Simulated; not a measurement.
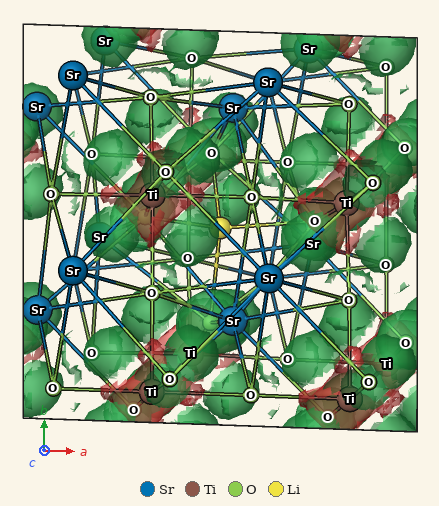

Figure. Interstitial Li in Sr3Ti2O7 (48-site supercell, charge +1 at the neutral defect's positions). Change of density from the neutral defect, for each electron removed, positive where density is lost: green surfaces at +0.003 and red ones at −0.003 1/Å³, in the supercell (defect at the centre) seen along the c axis (the regions close to the nuclei are left out). Cores are masked to 1.0 Å (Sr), 1.0 Å (Ti), 0.6 Å (O) and 0.8 Å (Li).

Host space group I4/mmm; k mesh 2×2×1, Gaussian smearing of 0.05 eV; spin-polarised; the charge is compensated by a uniform background, with no correction for the cell's size. The Li atom has relaxed 0.5 Å away from where it was put; distances are from its end position. Periodic copies of the defect are only 7.8 Å apart, so its states may overlap. The defect started at one place with small seeded moments; other sites and spin states weren't tried.

Level of theory: DFT PBE, scalar-relativistic, plane waves, PAW.

The plotted fields are those of the smooth pseudo-waves, so they aren't physical inside the PAW spheres.

> Does the defect hold the charge?

The map is the change of the whole density, so it holds the host's screening as well as the carrier: under 10 % of it stands above the even share that like atoms far from the site hold, and about 10 % lies on the five atoms within 2.1 Å of the site, out of 49.
Shares are sums over atomic cells sized by the Bader volumes.
Neither charge state keeps a moment in this calculation; in the one with an odd electron count both spins share partly filled bands, which isn't shown to be the ground state.
The neutral cell has no gap at its Fermi level: its highest electrons sit in a partly filled band, so moments needn't be whole; PBE's narrow gaps, its spreading of carriers and the small cell can add to this.

Run times: 4 timed runs behind this (inputs of 48 to 49 atoms) took 14 s to 4.2 min of wall time each, on 4 threads of Arm Neoverse V1. Launch command: `dft run input.yaml --threads 4 --pin off --max-ram 10240MiB --backend cpu --events-out ev --progress --plain --runs-dir out`. The machines were shared with other jobs. The program was a development build.
